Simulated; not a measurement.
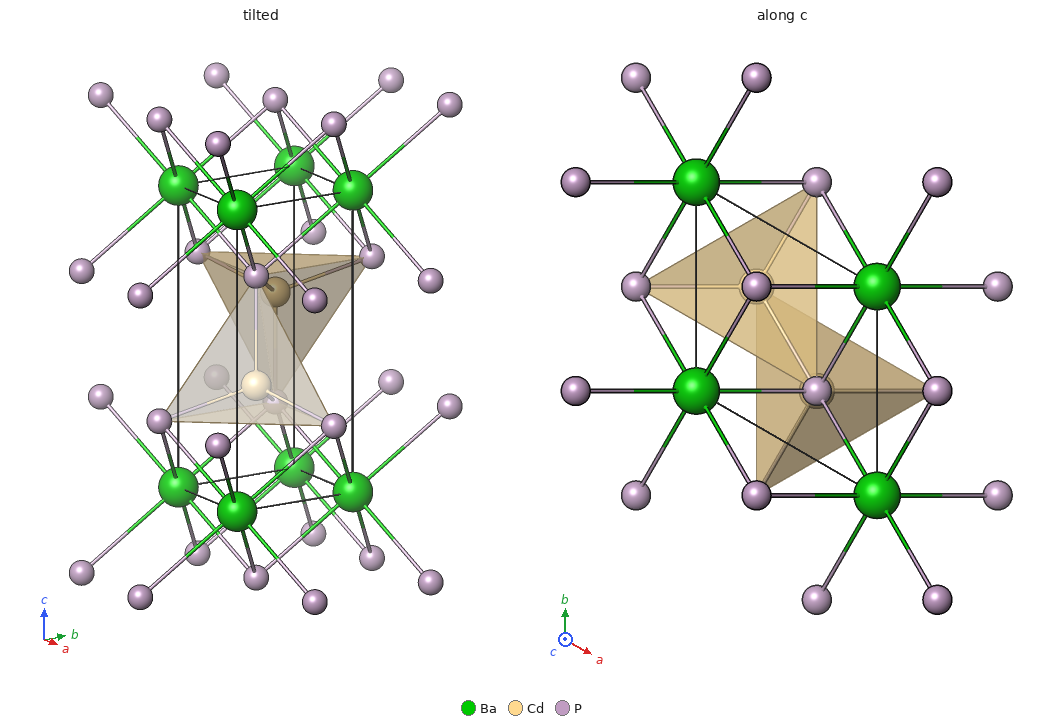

A polyhedral rendering, viewed slightly off an axis and along the c axis. The frame is the conventional unit cell; atoms at its boundary are shown with their periodic copies. A few atoms beyond the faces are included.

BaCd2P2, CaAl₂Si₂ type, space group P-3m1 (No. 164), a = 4.424 Å, b = 4.424 Å, c = 7.597 Å, α = 90.00°, β = 90.00°, γ = 120.00°. The model was built from a structure listed in the Materials Project. Earlier steps of the study, as a rule a relaxation of our own, may have changed the cell and positions, so they can lie some per cent off the listed ones. It was the input of a calculation with the program.

This one geometry was computed with an electronic-structure code (DFT, plane waves, PAW) at three levels of theory: HSE06, r2SCAN and PBE. It was relaxed beforehand with r2SCAN.

How does the band gap change with the level of theory?

Answer. PBE: a gap of 0.77 eV, indirect, though the smallest direct gap is only 10 meV larger; r2SCAN: a gap of 1.12 eV, indirect; HSE06: a gap of 1.48 eV, direct.

Collect the results in a table.

Answer.
| level | cutoff (eV) | k-mesh of the run's cell | gap (eV) | pressure (GPa) |
| --- | --- | --- | --- | --- |
| HSE06 | 420 | 6×6×2 | 1.48 | -0.1 |
| r2SCAN | 500 | 6×6×4 | 1.12 | 0.0 |
| PBE | 420 | 6×6×4 | 0.77 | 0.7 |

Gaps are taken on the k-mesh, the band path or extra points of each run.

Wall time of the runs with 5 atoms in the input: PBE single point, 3.1 s; r2SCAN single point, 5.3 s; HSE06 single point, 84 s. They ran on 4 threads of Arm Neoverse V1. Launch command: `dft run input.yaml --threads 4 --pin off --max-ram 4608MiB --backend cpu --events-out ev --progress --plain --runs-dir out`. This isn't a like-for-like benchmark. The hosts were shared with other jobs. The program was a development build.
